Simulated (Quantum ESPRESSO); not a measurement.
Electronic-structure run, with input and output: Ba (part 2 of 2)

The same run, continued: Ba (Im-3m, 1 atom in the cell); Kohn-Sham DFT of a periodic cell, RPBE, SG15 PBE 1.2, no spin polarisation (Quantum ESPRESSO 7.5); cutoff 598.65 eV, 8×8×8 k-mesh, fermi-dirac of 0.05 eV. The structure derives from an entry of the Crystallography Open Database.

Geometry of the input (Å; fractional positions):
```
-2.5065  2.5065  2.5065
2.5065  -2.5065  2.5065
2.5065  2.5065  -2.5065
Ba 0.0000  0.0000  0.0000
```

**Log, continued**
```
   -23.0506  -8.2613  -8.1018  -8.0304   4.1649   7.0259   7.0783   8.8313
     8.8653   9.0911

          k = 0.3248 0.3248 0.0000 (  2094 PWs)   bands (ev):

   -23.0355  -8.4156  -8.1522  -8.0315   4.8434   6.7364   6.8493   9.1225
     9.3565  10.0246

          k =-0.4330-0.4330 0.0000 (  2098 PWs)   bands (ev):

   -23.0292  -8.4773  -8.1728  -8.0320   5.0209   6.6131   7.0843   9.1117
     9.6763  10.4563

          k = 0.2165 0.1083 0.1083 (  2102 PWs)   bands (ev):

   -23.0550  -8.2102  -8.0761  -8.0456   3.9586   7.1476   7.2160   8.5717
     8.6041   9.2860

          k = 0.3248 0.2165 0.1083 (  2099 PWs)   bands (ev):

   -23.0399  -8.3502  -8.1388  -8.0530   4.7396   6.6867   6.8798   8.7320
     9.5189   9.6075

          k = 0.4330 0.3248 0.1083 (  2094 PWs)   bands (ev):

   -23.0292  -8.4427  -8.1881  -8.0553   5.1985   6.6137   6.8371   8.9355
     9.6566  10.7210

          k = 0.4330 0.2165 0.2165 (  2105 PWs)   bands (ev):

   -23.0292  -8.3962  -8.2176  -8.0762   5.4641   6.3642   6.7570   8.8927
     9.5225  10.5866

          k = 0.5413 0.3248 0.2165 (  2107 PWs)   bands (ev):

   -23.0248  -8.3948  -8.2745  -8.0820   5.7651   6.4581   6.5712   9.0495
     9.5798  10.5526

          k = 0.2165 0.2165 0.2165 (  2091 PWs)   bands (ev):

   -23.0437  -8.3253  -8.0846  -8.0846   4.6227   6.7346   6.7346   9.1759
     9.1759   9.6247

          k = 0.3248 0.3248 0.2165 (  2095 PWs)   bands (ev):

   -23.0325  -8.3950  -8.1678  -8.0932   5.3846   6.5085   6.5388   9.3347
     9.5492  10.5935

          k = 0.4330 0.4330 0.2165 (  2080 PWs)   bands (ev):

   -23.0278  -8.4119  -8.2138  -8.0968   5.5939   6.4389   6.7845   9.3645
     9.7249  10.6106

          k = 0.0000 0.0000 0.2165 (  2078 PWs)   bands (ev):

   -23.0596  -8.1191  -8.0726  -8.0726   3.7178   7.6054   7.6054   8.0028
     8.0215   9.4929

          k = 0.4330 0.3248 0.3248 (  2097 PWs)   bands (ev):

   -23.0272  -8.3600  -8.2434  -8.1362   6.0181   6.3798   6.5132   9.5570
     9.6705  10.1455

          k = 0.0000-0.1083 0.3248 (  2086 PWs)   bands (ev):

   -23.0452  -8.2569  -8.1252  -8.0827   4.4078   6.9866   7.3084   8.0084
     8.7197   9.6827

          k =-0.0000-0.2165 0.4330 (  2100 PWs)   bands (ev):

   -23.0307  -8.4000  -8.1769  -8.0805   5.0862   6.6002   7.0033   8.3345
     9.6539   9.9142

          k = 0.1083-0.1083 0.4330 (  2095 PWs)   bands (ev):

   -23.0312  -8.3465  -8.1917  -8.1093   5.1068   6.4693   7.2459   8.1219
     9.3086   9.7367

          k =-0.8660-0.3248-0.3248 (  2110 PWs)   bands (ev):

   -23.0246  -8.4577  -8.1980  -8.0793   5.2689   6.7083   6.8899   8.2503
     9.9296  11.0179

          k =-0.7578-0.2165-0.3248 (  2101 PWs)   bands (ev):

   -23.0214  -8.4111  -8.2510  -8.1112   5.6053   6.3002   6.9357   8.3517
     9.5317  10.8820

          k =-0.6495-0.2165-0.2165 (  2103 PWs)   bands (ev):

   -23.0175  -8.3529  -8.3529  -8.1156   6.1450   6.1450   6.4119   9.1641
     9.1644  10.5999

          k = 0.4330 0.4330 0.4330 (  2112 PWs)   bands (ev):

   -23.0264  -8.2540  -8.2540  -8.2540   6.4104   6.4104   6.4104   9.5249
     9.7760   9.7761

          k = 0.0000 0.0000 0.4330 (  2070 PWs)   bands (ev):

   -23.0321  -8.2701  -8.1809  -8.1809   4.9906   6.5926   7.7369   7.7369
     8.7714   9.4618

          k =-0.0000-0.1083 0.5413 (  2081 PWs)   bands (ev):

   -23.0190  -8.3626  -8.2354  -8.1945   5.5356   6.0940   7.7408   7.9347
     9.3379   9.7209

          k =-0.8660-0.2165-0.2165 (  2084 PWs)   bands (ev):

   -23.0135  -8.4095  -8.2576  -8.1901   5.6554   6.0414   7.6808   7.7413
    10.1024  10.8350

          k =-0.7578-0.1083-0.2165 (  2081 PWs)   bands (ev):

   -23.0102  -8.3731  -8.3104  -8.2086   5.7644   5.7936   7.4521   8.7628
     9.3830  10.8549

          k =-0.0000-0.0000 0.6495 (  2062 PWs)   bands (ev):

   -23.0072  -8.3361  -8.2926  -8.2926   5.5958   5.6624   8.6064   8.6064
     9.0873   9.8446

          k =-0.8660-0.1083-0.1083 (  2076 PWs)   bands (ev):

   -23.0023  -8.3604  -8.3160  -8.2967   5.4962   5.5296   8.6667   8.8600
     9.9961  10.6783

          k =-0.8660-0.8660-0.8660 (  2046 PWs)   bands (ev):

   -22.9977  -8.3397  -8.3397  -8.3397   5.3432   5.3432   9.9220   9.9221
     9.9222  10.6182

     the Fermi energy is     5.8664 ev

!    total energy              =     -51.49565085 Ry
     estimated scf accuracy    <          1.0E-11 Ry
     smearing contrib. (-TS)   =      -0.00058627 Ry
     internal energy E=F+TS    =     -51.49506458 Ry

     The total energy is F=E-TS. E is the sum of the following terms:
     one-electron contribution =     -14.72912932 Ry
     hartree contribution      =       8.97816323 Ry
     xc contribution           =      -7.32799218 Ry
     ewald contribution        =     -38.41610630 Ry

     convergence has been achieved in   8 iterations

     Forces acting on atoms (cartesian axes, Ry/au):

     atom    1 type  1   force =     0.00000000    0.00000000    0.00000000

     Total force =     0.000000     Total SCF correction =     0.000000

     Computing stress (Cartesian axis) and pressure

          total   stress  (Ry/bohr**3)                   (kbar)     P=        6.54
   0.00004444   0.00000000   0.00000000            6.54        0.00        0.00
   0.00000000   0.00004444   0.00000000            0.00        6.54        0.00
   0.00000000   0.00000000   0.00004444            0.00        0.00        6.54

=------------------------------------------------------------------------------=
   JOB DONE.
=------------------------------------------------------------------------------=
```

**File pp_density.out**
```
This program is part of the open-source Quantum ESPRESSO suite
     for quantum simulation of materials; please cite
         "P. Giannozzi et al., J. Phys.:Condens. Matter 21 395502 (2009);
         "P. Giannozzi et al., J. Phys.:Condens. Matter 29 465901 (2017);
         "P. Giannozzi et al., J. Chem. Phys. 152 154105 (2020);
          URL
     in publications or presentations arising from this work. More details at

     ./tmp/pwscf.save/

     IMPORTANT: XC functional enforced from input :
     Exchange-correlation= RPBE
                           (   1   4  44   4   0   0   0)
     Any further DFT definition will be discarded
     Please, verify this is what you really want

     G-vector sticks info
     --------------------
     sticks:   dense  smooth     PW     G-vecs:    dense   smooth      PW
     Sum         889     889    307                16757    16757    3367

     Using Slab Decomposition

     Calling punch_plot, plot_num =   0
     Writing data to file  density.dat
     Reading data from file  density.dat

     Writing data to be plotted to file density.cube
     Plot Type: 3D                     Output format: Gaussian cube

=------------------------------------------------------------------------------=
   JOB DONE.
=------------------------------------------------------------------------------=
```

**File pp_potential.out**
```
This program is part of the open-source Quantum ESPRESSO suite
     for quantum simulation of materials; please cite
         "P. Giannozzi et al., J. Phys.:Condens. Matter 21 395502 (2009);
         "P. Giannozzi et al., J. Phys.:Condens. Matter 29 465901 (2017);
         "P. Giannozzi et al., J. Chem. Phys. 152 154105 (2020);
          URL
     in publications or presentations arising from this work. More details at

     ./tmp/pwscf.save/

     IMPORTANT: XC functional enforced from input :
     Exchange-correlation= RPBE
                           (   1   4  44   4   0   0   0)
     Any further DFT definition will be discarded
     Please, verify this is what you really want

     G-vector sticks info
     --------------------
     sticks:   dense  smooth     PW     G-vecs:    dense   smooth      PW
     Sum         889     889    307                16757    16757    3367

     Using Slab Decomposition

     Calling punch_plot, plot_num =  11
     Writing data to file  potential.dat
     Reading data from file  potential.dat

     Writing data to be plotted to file potential.cube
     Plot Type: 3D                     Output format: Gaussian cube

=------------------------------------------------------------------------------=
   JOB DONE.
=------------------------------------------------------------------------------=
```

**File pp_elf.out**
```
This program is part of the open-source Quantum ESPRESSO suite
     for quantum simulation of materials; please cite
         "P. Giannozzi et al., J. Phys.:Condens. Matter 21 395502 (2009);
         "P. Giannozzi et al., J. Phys.:Condens. Matter 29 465901 (2017);
         "P. Giannozzi et al., J. Chem. Phys. 152 154105 (2020);
          URL
     in publications or presentations arising from this work. More details at

     ./tmp/pwscf.save/

     IMPORTANT: XC functional enforced from input :
     Exchange-correlation= RPBE
                           (   1   4  44   4   0   0   0)
     Any further DFT definition will be discarded
     Please, verify this is what you really want

     G-vector sticks info
     --------------------
     sticks:   dense  smooth     PW     G-vecs:    dense   smooth      PW
     Sum         889     889    307                16757    16757    3367

     Using Slab Decomposition

     Calling punch_plot, plot_num =   8
     Message from routine do_elf_kin:
     elf/kin + US not fully implemented
     Writing data to file  elf.dat
     Reading data from file  elf.dat

     Writing data to be plotted to file elf.cube
     Plot Type: 3D                     Output format: Gaussian cube

=------------------------------------------------------------------------------=
   JOB DONE.
=------------------------------------------------------------------------------=
```

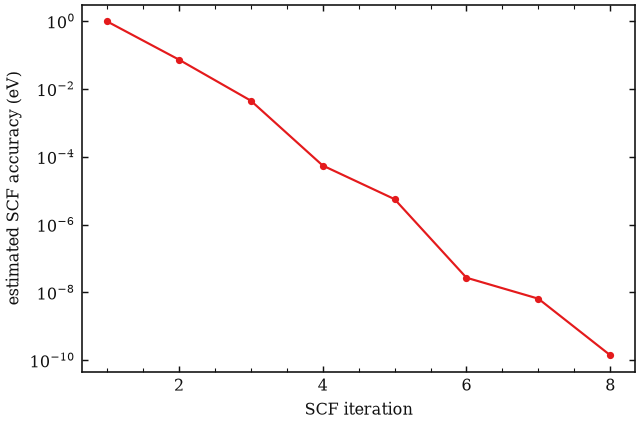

Convergence of the self-consistent field: estimated SCF accuracy against the iteration. The field takes 8 iterations in all.

**Summary**

```tsv
quantity	value
outcome	converged
space group (tolerance 0.01 Å)	Im-3m (229)
electrons treated	10
free energy	−700.6340 eV
Fermi energy	5.866 eV
gap on the k-point mesh	none (metallic)
pressure	0.65 GPa
largest force (length of the vector)	under 0.001 eV/Å
hardware	1 thread of Arm Neoverse V1, 24 GiB of memory available, shared host
wall time	53 s
peak memory	0.09 GiB
```

**Remarks**

Further notes kept with the run: potentials made for another functional; eigenvalues not converged. Points of doubt noted for this run: potentials made for another functional.
